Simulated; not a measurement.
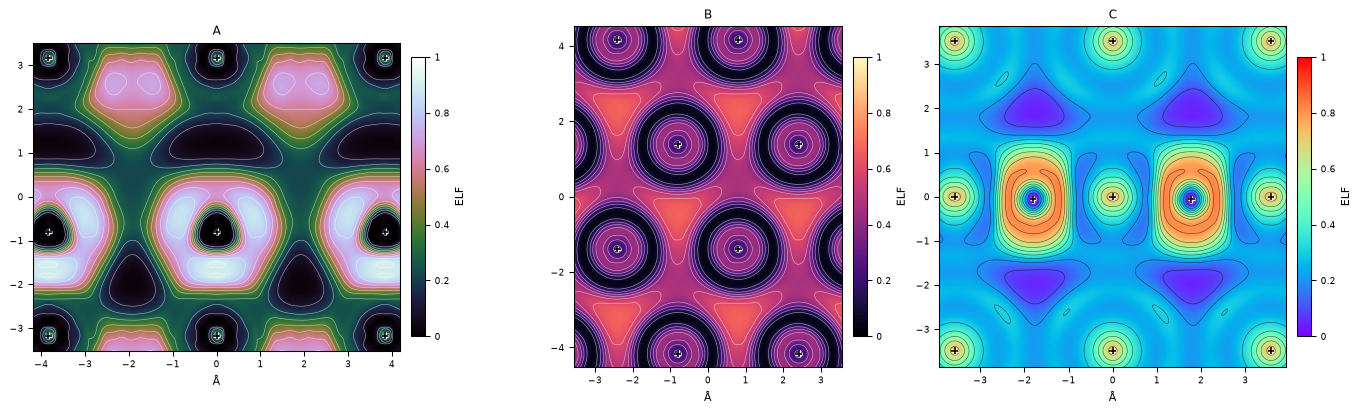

The electron localisation function of 3 systems, each on a plane through atoms (crosses mark nuclei in the plane).

Method: Kohn-Sham DFT of a periodic cell, PBE, built-in PAW.

System 1: Mg, the (001) plane of the conventional cell. Space group P6₃/mmc.

```
Mg
1.0
     3.20930    0.00000    0.00000
    -1.60465    2.77934    0.00000
     0.00000    0.00000    5.21030
Mg
2
Direct
  0.66667 0.33333 0.75000
  0.33333 0.66667 0.25000
```

System 2: GaP, the (100) plane of the conventional cell. Space group P6₃mc; a cell that goes back to a database of computed crystals (as listed there, or changed since), not necessarily the ambient phase; computed pressure about 2 GPa in this cell.

System 3: CaNiN, the (100) plane of the conventional cell. Space group P1; changed on purpose from its base cell (atoms moved at random by about 0.05 A); not relaxed (largest force 1.1 eV/Å); spin-polarised.

```xyz
6
Lattice="3.5809 0.0000 0.0000 0.0000 3.5809 0.0000 0.0000 0.0000 7.0096" Properties=species:S:1:pos:R:3 pbc="T T T"
Ni    1.7872    1.8083    3.5404
Ni    1.7700    1.8097    0.0540
Ca    0.0282    0.0380    5.2884
Ca    0.0383    0.0584    1.7795
N     1.7646    0.0052    3.4797
N     3.5793    1.7362    6.9889
```

Which map belongs to which system?

Panel A is system 2, GaP: the plane holds Ga and P. Ga–P (2.37 Å): the ELF peaks at about 0.90 in the valence shell of P, 0.7 Å from its nucleus, and is about 0.75 at the midpoint. Panel B is system 1, Mg: the plane holds Mg. Mg–Mg (3.21 Å): the ELF reaches about 0.55 near the midpoint. Panel C is system 3, CaNiN: the plane holds Ni and N. Ni–N (1.78 Å): the ELF peaks at about 0.85 in the valence shell of N, 0.6 Å from its nucleus, and is about 0.30 at the midpoint.

Cost: 3 timed runs behind this (PBE single point; inputs of 2 to 6 atoms) took 0.97 s to 2.6 min of wall time each, on 2 threads of Intel Xeon at 2.7 GHz. Launch command of the longest: `dft run input.yaml --threads 2 --pin off --max-ram 5120MiB --backend cpu --events-out ev --progress --plain --runs-dir out`. The hosts were shared, so the times are rough. The program was a development build.
